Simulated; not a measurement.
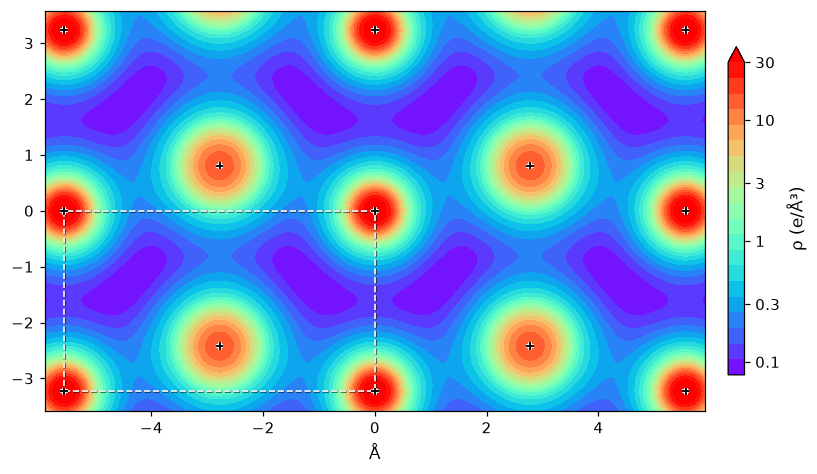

The valence charge density (pseudo) on a plane through atoms (crosses mark nuclei in the plane).

These are results of DFT LDA, scalar-relativistic, plane waves, PAW, not measurements.

Candidates:
A. GaSb, a = 5.56 Å, b = 5.56 Å, c = 3.23 Å, α = 90.00°, β = 90.00°, γ = 90.00°. Space group I-4m2; a cell that goes back to a database of computed crystals (as listed there, or changed since), not necessarily the ambient phase; computed pressure about −6 GPa in this cell; PAW files of the earlier set (soft_1).
B. TaN, a = 4.35 Å, b = 4.35 Å, c = 4.35 Å, α = 90.00°, β = 90.00°, γ = 90.00°. Space group Fm-3m; PAW files of the earlier set (soft_1).

Which candidate gave the map?

Candidate A: GaSb on the (010) plane of the conventional cell, which holds Ga and Sb. Ga–Sb (2.89 Å): ρ is about 0.27 e/Å³ halfway.

Wall-clock times with 2 atoms in the input: LDA cell relaxation, 11 s on one thread of AMD EPYC 7R43 (Zen 3); LDA single point, 12 s on one thread of AMD EPYC 9R45 (Zen 5). This isn't a like-for-like benchmark. The hosts were shared, and the program was a development build.
